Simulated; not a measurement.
# Calculations on Ti

## 1. Relaxation

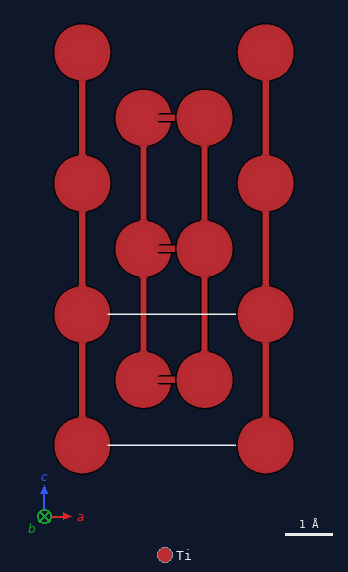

Starting structure of a crystal of Ti (set up in P6/mmm). Style: ball-and-stick. Shown: the cell of the calculation, repeated 1 × 1 × 3 with one cell outlined, along the b axis.

All numbers below come from an electronic-structure code, DFT PBEsol, scalar-relativistic, plane waves, PAW.

Input file:
```yaml
crystal:
  lattice:
    - [4.5673748306, 0.0, 0.0]
    - [-2.2836874153, 3.9554626319, 0.0]
    - [0.0, 0.0, 2.82624427]
  atoms:
    - { symbol: Ti, position: [0.0, 0.0, 0.0] }
    - { symbol: Ti, position: [0.33333333, 0.66666667, 0.5] }
    - { symbol: Ti, position: [0.66666667, 0.33333333, 0.5] }
basis:
  ecutwfc: 420
kpoints:
  mp_grid: { grid: [12, 12, 14] }
hamiltonian:
  xc: pbesol
scf:
  occupations: { method: gaussian, width: 0.1 }
output:
  forces: true
  stress: true
  eigenvalues: true
relax:
  adjacent_minimum: "off"
  f_tol: 0.005
  max_steps: 80
  cell: { stress_tol: 0.05 }
```

Command:
```bash
dft run input.yaml --threads 1 --pin off --max-ram 3072MiB --backend cpu --events-out ev --progress --plain --runs-dir out
```

### Predict the outcome.

No atom moves by more than 0.005 Å relative to the cell. Cell: a = b 4.567 → 4.515 Å (−1.1 %), c 2.826 → 2.799 Å (−1.0 %). Volume −3.2 %. Some distances before and after: Ti1–Ti2 2.992 → 2.959 Å, Ti2–Ti3 2.637 → 2.607 Å, Ti1–Ti1 2.826 → 2.799 Å. The space group stays P6/mmm (No. 191). The energy falls by 6.5 meV per atom in 3 accepted moves (4 points after the start). All forces vanish by symmetry, so only the cell relaxes. The pressure goes from −3.71 to −0.01 GPa. The SCF was repeated once at an unchanged geometry on a basis and grid sized afresh for the cell, which shifted the energy by less than 0.05 meV per atom at most.

The end point in the same view:

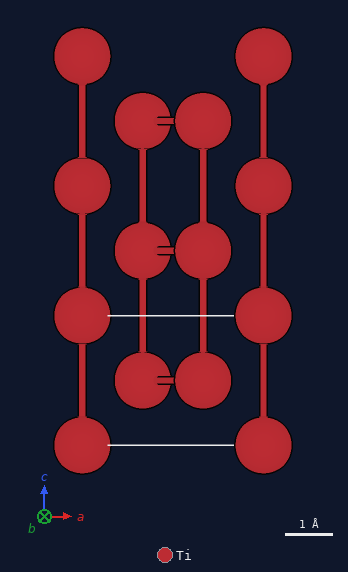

## 2. Relaxation

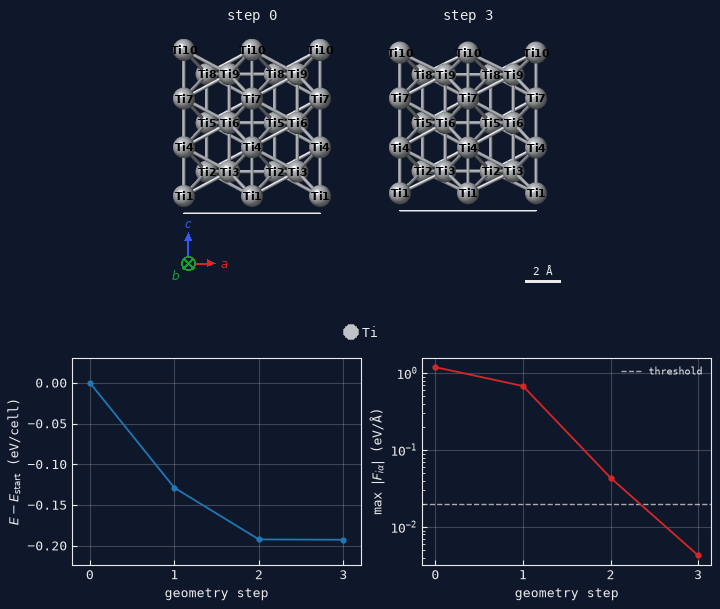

First and last geometry of a relaxation of a slab of composition Ti (cut from the P6/mmm phase), with the history of the run. The picture is a ball-and-stick view of the 2 × 2 repeat of the cell, outlined in the plane, without the vacuum, seen along the b axis.

Case: (0 0 1) slab, atoms relaxed. The slab is the (0 0 1) face of Ti.

The calculation used an electronic-structure code, DFT PBEsol, scalar-relativistic, plane waves, PAW. Set-up: plane-wave cutoff 420 eV; k-point mesh 9 × 9 × 1; occupations gaussian; smearing width 0.1 eV; no spin polarisation; dipole correction; atoms relaxed in a fixed cell; force threshold 0.02 eV/Å; at most 60 steps.

Question: Read the history and describe the run.

Answer: It converged. The largest moves relative to the structure's centre, 0.16 Å, are those of Ti1 and Ti10. Ti10 goes along the normal (−c). The lattice vectors keep their values. Some distances before and after: Ti1–Ti4 2.799 → 2.627 Å, Ti1–Ti2 2.959 → 2.898 Å, Ti4–Ti7 2.799 → 2.827 Å, Ti2–Ti5 2.799 → 2.775 Å. The energy falls by 0.193 eV per cell of the calculation in 3 geometry steps. Largest force component: 1.2 eV/Å at the start, 0.0043 eV/Å at the end.

## 3. A change

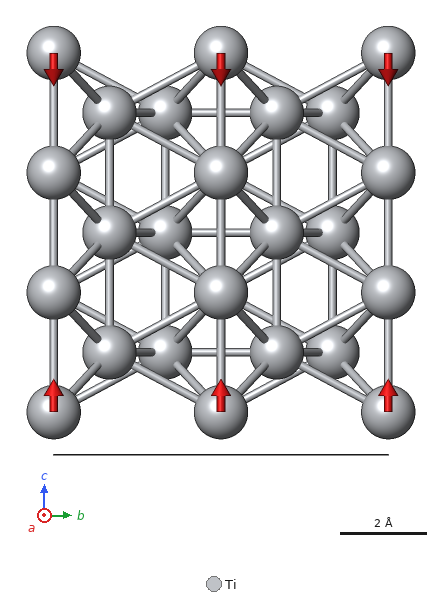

A (0 0 1) slab of Ti as cut from the relaxed bulk. The red arrows show how the atoms are displaced, magnified 5 times. Style: ball-and-stick. Shown: the 2 × 2 repeat of the cell, outlined in the plane, without the vacuum, along the a axis.

All numbers below come from an electronic-structure code, DFT PBEsol, scalar-relativistic, plane waves, PAW. Set-up: plane-wave cutoff 420 eV; occupations gaussian; smearing width 0.1 eV; no spin polarisation. The k-mesh is chosen for each cell (9×9×12, 9×9×1).

> Describe the change and its computed effect.

The atoms of the slab are relaxed at the bulk's in-plane cell. The surface energy (mean of the two faces) falls from 2.15 to 2.07 J/m². The top spacing, between the Ti and Ti2 planes, goes from 1.40 to 1.27 Å (−9.6 %), the bottom one (Ti to Ti2) from 1.40 to 1.27 Å (−9.6 %). The work function of the top face goes from 3.23 to 3.40 eV. The cell stays as it was. The largest moves relative to the structure's centre, 0.16 Å, are those of Ti atoms. Some distances before and after: Ti–Ti 2.799 → 2.627 to 2.827 Å, Ti–Ti 2.959 → 2.898 to 2.965 Å.

Wall time of the runs, where recorded: PBEsol cell relaxation (3 atoms), 24 s; PBEsol single point (2 runs, 3 to 10 atoms), 1.5 to 49 s each; PBEsol relaxation (10 atoms), 2.4 min. They ran on one thread of AMD EPYC 9R45 (Zen 5) or Intel Xeon 6975P-C (Granite Rapids), where recorded. Each time covers all that its run computed. Some hosts were shared, so the times are rough. The program was a development build.
